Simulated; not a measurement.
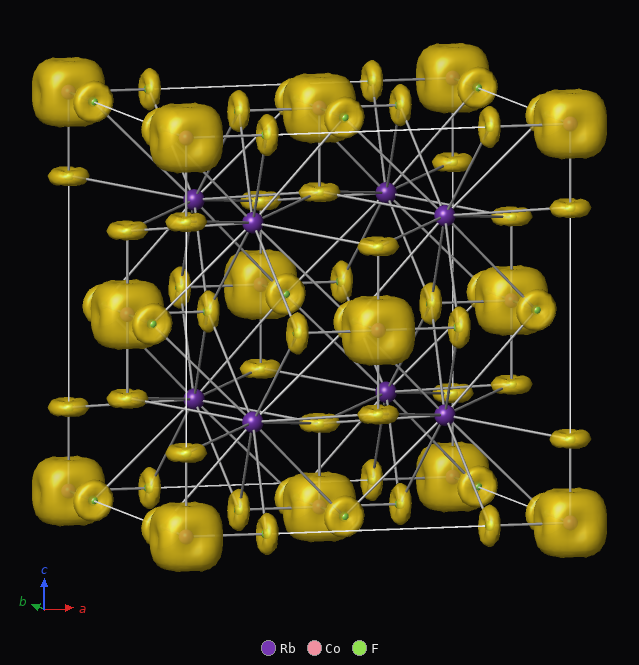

The picture shows: Rb₂CoF₆. Isosurfaces of the spin density at +0.05 (yellow) and −0.05 e/Å³ (cyan), seen slightly off an axis. Sticks mark near contacts.

Space group Fm-3m; started from the database_225 prototype, which need not be the ambient phase; spin-polarised.

All numbers below come from an electronic-structure code, DFT PBE, scalar-relativistic, plane waves, PAW.

The density is the valence pseudo-density of a PAW calculation; it isn't the true density close to the nuclei.

### Describe the spin distribution.

The largest spin moments sit on Co: +0.7 μB (×4) in one cell of 36 atoms: parallel main moments, as the calculation's own cell holds one site of this kind. The cell of the calculation (9 atoms) carries 1.0 μB of net spin moment.

Cost: the PBE cell relaxation behind this (9 atoms in its input) needed 3.5 min on one thread of Arm Neoverse V2, with a peak memory of 0.67 GiB. The host was shared, so the time is rough. The program was a development build.
